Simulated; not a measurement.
Given this structure:

```
Sr Te
1.0
     4.08792    0.00000    0.00000
     0.00000    4.08792    0.00000
     0.00000    0.00000    4.08792
Sr Te
1 1
Direct
  0.00000 0.00000 0.00000
  0.50000 0.50000 0.47554
```

Summarise the structure in words.

Answer. It has the composition SrTe. Space group: P4mm (No. 99). Lattice: primitive tetragonal. With Z = 1, the cell contains 1 Sr, 1 Te. Sr is surrounded by eight Te in a cubic arrangement at 3.48 to 3.60 Å. The Te atoms are each bonded to eight Sr in a cubic arrangement at 3.48 to 3.60 Å. The bonds build a three-dimensional framework.

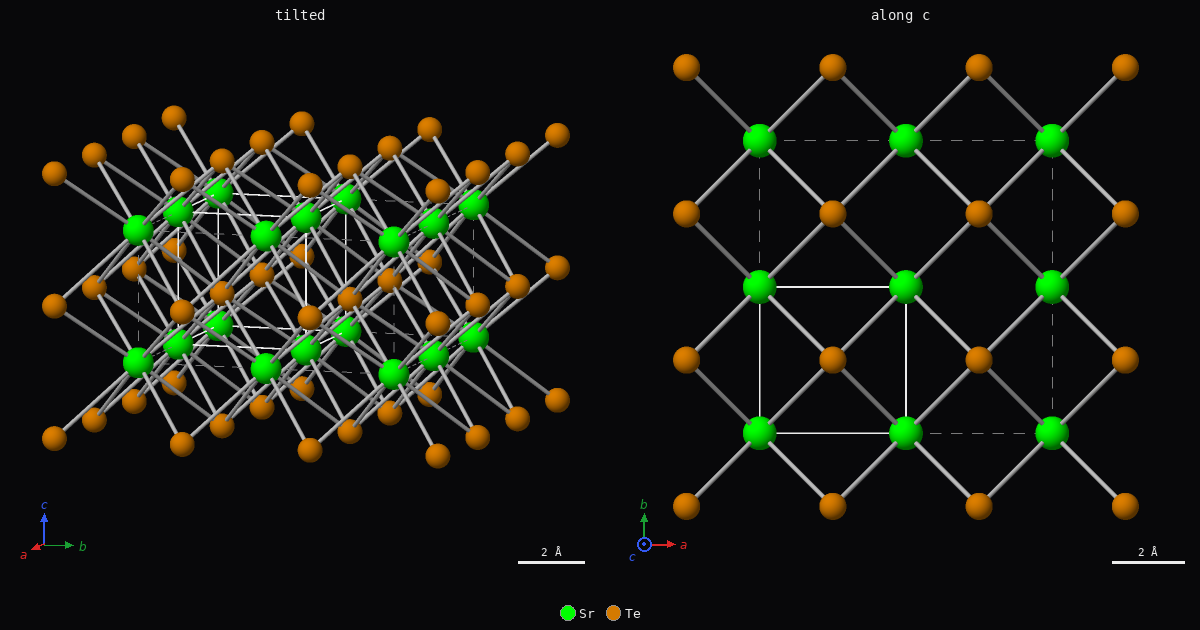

The image is a ball-and-stick drawing of a crystal, viewed slightly off an axis and along the c axis. The structure is repeated 2×2×1 times; solid lines mark one conventional unit cell. Some neighbours outside the box are added.

Starting structure: a structure listed in the Materials Project. The cell was then strained or its atoms displaced on purpose. The program was used for an electronic-structure calculation on it.

The PBE single point behind this (2 atoms in its input) took 4.6 s on one thread (processor not recorded). The program was a development build.
